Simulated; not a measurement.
System: Au, space group P6_3/mmc (No. 194).

Structure:
```
CELL_PARAMETERS angstrom
2.90000 0.00000 0.00000
-1.45000 2.51147 0.00000
0.00000 0.00000 4.88000
ATOMIC_POSITIONS crystal
Au 0.33333 0.66667 0.75000
Au 0.66667 0.33333 0.25000
```

Calculation: deformation of a crystal at fixed volume, lengths along the axis scaled against those across it, fractional coordinates fixed, by plane-wave density functional theory with PAW datasets, free energies less that of the undisturbed cell; scalar-relativistic. Level: PBEsol, no spin polarisation.

- wave cutoff: 420 eV
- k mesh: 24×24×12
- occupations: Gaussian
- smearing width: 0.15 eV
- k shift: (0, 0, 0) (mesh steps)
- start: as given
- path: axial
- axis direction: (0, 0, 1) (Cartesian unit vector)

Predict the energy change against relative axial ratio. The relative axial ratio takes the values 0.80, 0.85, 0.92, 0.96, 1.00, 1.05, 1.10, 1.20, 1.30.

The energy change is 109 meV/atom at relative axial ratio 0.80 and 218 meV/atom at 1.30; the lowest computed point is at relative axial ratio 1.00 (0 meV/atom).

```json
{"axial ratio relative to the start": "0.80", "energy change (meV/atom)": "109"}
{"axial ratio relative to the start": "0.85", "energy change (meV/atom)": "61"}
{"axial ratio relative to the start": "0.92", "energy change (meV/atom)": "17"}
{"axial ratio relative to the start": "0.96", "energy change (meV/atom)": "4"}
{"axial ratio relative to the start": "1.00", "energy change (meV/atom)": "0"}
{"axial ratio relative to the start": "1.05", "energy change (meV/atom)": "5"}
{"axial ratio relative to the start": "1.10", "energy change (meV/atom)": "23"}
{"axial ratio relative to the start": "1.20", "energy change (meV/atom)": "101"}
{"axial ratio relative to the start": "1.30", "energy change (meV/atom)": "218"}
```

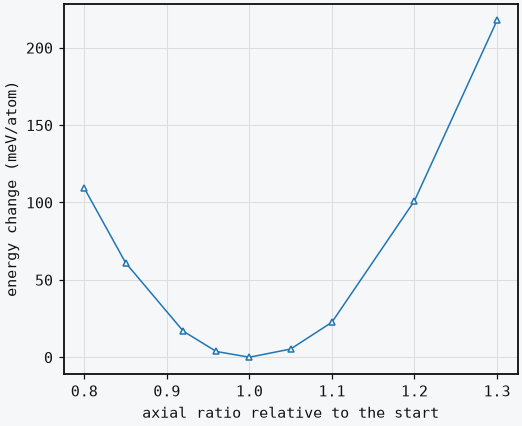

Note: reference crystal is not relaxed; the atomic fractions, and in a volume scan the shape, are frozen while scaling, which makes layered, chain and framework solids too stiff.

Run times: 9 of the runs behind this (PBEsol single point; inputs of 2 atoms) took 21 to 30 s of wall time each (median 23 s), on one thread of Intel Xeon at 2.5 GHz (Skylake/Cascade Lake). Launch command: `dft run input.yaml --threads 1 --pin off --max-ram 2560MiB --backend cpu --events-out ev --progress --plain --runs-dir out`. The hosts were shared, and the program was a development build.
